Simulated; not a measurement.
## Electronic structure of CuB24N24 (cell with a defect) in real space

The calculation's input:

```
crystal:
  lattice:
    - [6.2652845352, -3.617263713, 3.29488376]
    - [2.5061138141, -7.2345274259, -3.2948837601]
    - [7.5183414423, 1.4469054852, -3.29488376]
  atoms:
    - { symbol: B, position: [0.4995967255, 0.1252520466, 0.3752520466] }
    - { symbol: B, position: [0.3329300588, 0.9169187132, 0.4169187132] }
    - { symbol: B, position: [0.3329300588, 0.1669187132, 0.1669187132] }
    - { symbol: B, position: [0.6662633922, 0.0835853799, 0.5835853799] }
    - { symbol: B, position: [0.1662633922, 0.9585853799, 0.2085853799] }
    - { symbol: B, position: [0.4995967255, 0.8752520466, 0.6252520466] }
    - { symbol: B, position: [0.9995967255, 0.7502520466, 0.2502520466] }
    - { symbol: B, position: [0.3329300588, 0.6669187132, 0.6669187132] }
    - { symbol: B, position: [0.8329300588, 0.5419187132, 0.2919187132] }
    - { symbol: B, position: [0.6662633922, 0.3335853799, 0.3335853799] }
    - { symbol: B, position: [0.8329300588, 0.0419187132, 0.7919187132] }
    - { symbol: B, position: [0.6662633922, 0.8335853799, 0.8335853799] }
    - { symbol: B, position: [0.1662633922, 0.7085853799, 0.4585853799] }
    - { symbol: B, position: [0.4995967255, 0.6252520466, 0.8752520466] }
    - { symbol: B, position: [0.9995967255, 0.5002520466, 0.5002520466] }
    - { symbol: B, position: [0.3329300588, 0.4169187132, 0.9169187132] }
    - { symbol: B, position: [0.8329300588, 0.2919187132, 0.5419187132] }
    - { symbol: B, position: [0.9995967255, 0.0002520466, 0.0002520466] }
    - { symbol: B, position: [0.8329300588, 0.7919187132, 0.0419187132] }
    - { symbol: B, position: [0.6662633922, 0.5835853799, 0.0835853799] }
    - { symbol: B, position: [0.1662633922, 0.4585853799, 0.7085853799] }
    - { symbol: B, position: [0.4995967255, 0.3752520466, 0.1252520466] }
    - { symbol: B, position: [0.9995967255, 0.2502520466, 0.7502520466] }
    - { symbol: B, position: [0.1662633922, 0.2085853799, 0.9585853799] }
    - { symbol: "N", position: [0.6103139412, 0.6810537868, 0.9310537868] }
    - { symbol: "N", position: [0.4436472745, 0.4727204534, 0.9727204534] }
    - { symbol: "N", position: [0.4436472745, 0.7227204534, 0.7227204534] }
    - { symbol: "N", position: [0.7769806078, 0.6393871201, 0.1393871201] }
    - { symbol: "N", position: [0.2769806078, 0.5143871201, 0.7643871201] }
    - { symbol: "N", position: [0.6103139412, 0.4310537868, 0.1810537868] }
    - { symbol: "N", position: [0.1103139412, 0.3060537868, 0.8060537868] }
    - { symbol: "N", position: [0.4436472745, 0.2227204534, 0.2227204534] }
    - { symbol: "N", position: [0.9436472745, 0.0977204534, 0.8477204534] }
    - { symbol: "N", position: [0.7769806078, 0.8893871201, 0.8893871201] }
    - { symbol: "N", position: [0.9436472745, 0.5977204534, 0.3477204534] }
    - { symbol: "N", position: [0.7769806078, 0.3893871201, 0.3893871201] }
    - { symbol: "N", position: [0.2769806078, 0.2643871201, 0.0143871201] }
    - { symbol: "N", position: [0.6103139412, 0.1810537868, 0.4310537868] }
    - { symbol: "N", position: [0.1103139412, 0.0560537868, 0.0560537868] }
    - { symbol: "N", position: [0.4436472745, 0.9727204534, 0.4727204534] }
    - { symbol: "N", position: [0.9436472745, 0.8477204534, 0.0977204534] }
    - { symbol: "N", position: [0.1103139412, 0.5560537868, 0.5560537868] }
    - { symbol: "N", position: [0.9436472745, 0.3477204534, 0.5977204534] }
    - { symbol: "N", position: [0.7769806078, 0.1393871201, 0.6393871201] }
    - { symbol: "N", position: [0.2769806078, 0.0143871201, 0.2643871201] }
    - { symbol: "N", position: [0.6103139412, 0.9310537868, 0.6810537868] }
    - { symbol: "N", position: [0.1103139412, 0.8060537868, 0.3060537868] }
    - { symbol: "N", position: [0.2769806078, 0.7643871201, 0.5143871201] }
    - { symbol: Cu, position: [0.6666666667, 0.6614583333, 0.5052083333], spin: 2.0 }
  host:
    lattice:
      - [1.253056907, 0.7234527426, 3.2948837601]
      - [-1.253056907, 0.7234527426, 3.2948837601]
      - [0.0, -1.4469054852, 3.29488376]
    atoms:
      - { symbol: B, position: [0.9996975441, 0.9996975441, 0.9996975441] }
      - { symbol: "N", position: [0.3327354559, 0.3327354559, 0.3327354559] }
basis:
  ecutwfc: 420
  xc_grid: 2
kpoints:
  mp_grid: { grid: [2, 2, 2], shift: [0.5, 0.5, 0.5] }
hamiltonian:
  xc: pbe
  dispersion: d3bj
scf:
  occupations: { method: gaussian, width: 0.01 }
output:
  forces: true
  stress: false
  eigenvalues: true
  populations: true
  charged_corrections:
    defect_position: [0.66666667, 0.66145833, 0.50520833]
    epsilon: [[6.5997, 0.0, 0.0], [0.0, 6.5997, 0.0], [0.0, 0.0, 3.0904]]
  write_density: true
  write_potential: true
  elf: true
  volumetric_format: npy
magnetization:
  spin_polarized: true
relax:
  adjacent_minimum: "off"
  f_tol: 0.025
  max_steps: 45
```

Launched as:

```sh
dft run input.yaml --threads 4 --pin off --max-ram 10240MiB --backend cpu --events-out ev --progress --plain --runs-dir out
```

The fields are those of the run's last geometry, not of the input's.

Spin-polarised.

Level of theory: DFT PBE+D3(BJ), scalar-relativistic, plane waves, PAW.

The density is the valence pseudo-density of a PAW calculation; it isn't the true density close to the nuclei.

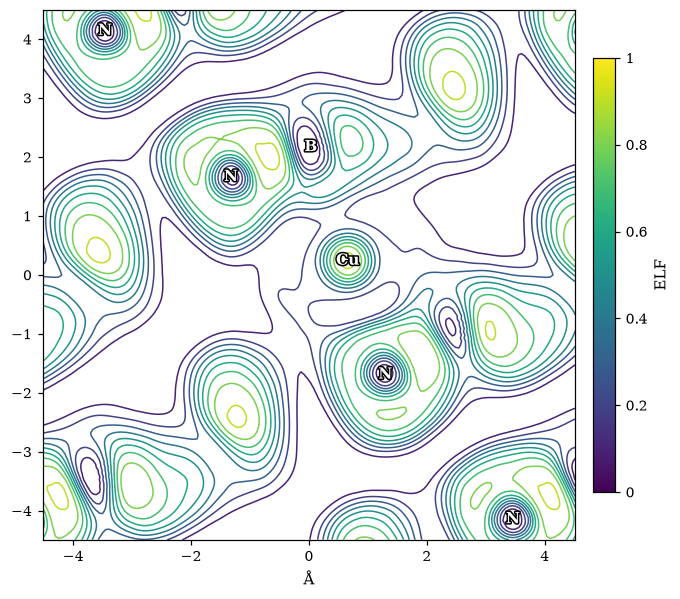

Figure 1. Electron localisation function on the (101) plane of the calculation cell.

### Read the bonding off the picture.

The section cuts through B, N and Cu sites.
Atoms just off the plane (B, 0.3 Å away and N, 0.7 Å away) can leave unmarked features too.
Cu–N (2.04 Å): the ELF peaks at about 0.70 in the valence shell of N, 0.6 Å from its nucleus, and is about 0.20 at the midpoint.
B–N (1.48 Å): the ELF peaks at about 0.90 between the atoms (a polar covalent bond).
The features right at Cu lie inside the PAW spheres, where the map follows smoothed inner orbitals and isn't to be read closely.

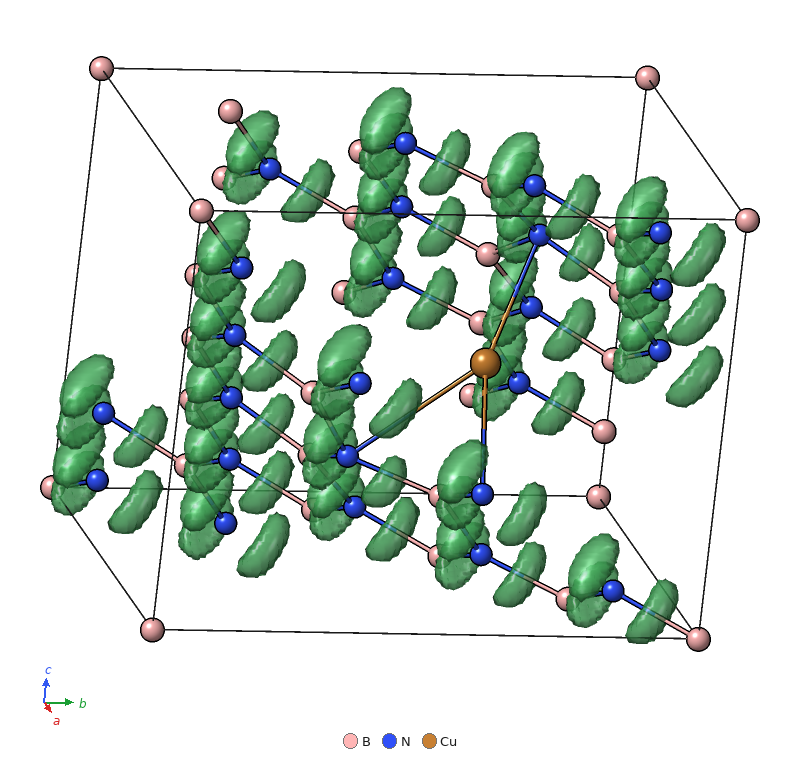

Figure 2. Isosurface of the ELF at 0.85 (green), seen slightly off an axis. Only the valence region is drawn (cores and ρ < 0.01 e/Å³ removed). Sticks mark near contacts.

### What do the ELF domains correspond to?

At this value the surface marks out 72 regions between bonded B–N atoms (shared pairs), counted in one cell of 49 atoms. Regions shared between cells count once. Profiles from the grid: B–N (1.44 Å): the ELF peaks at about 0.95 between the atoms; a shared but strongly polarised pair.

### Does the calculation make it a metal, or give it a gap?

It is gapped, with a Kohn–Sham gap of 0.37 eV on the k-point mesh, an upper bound to the gap of this method.

Cost: a run of the PBE+D3(BJ) relaxation behind this (49 atoms in its input) took 8.1 min of wall time on 4 threads of Arm Neoverse V1, with a peak memory of 1.8 GiB. The machine was shared, so the time is rough. The program was a development build.
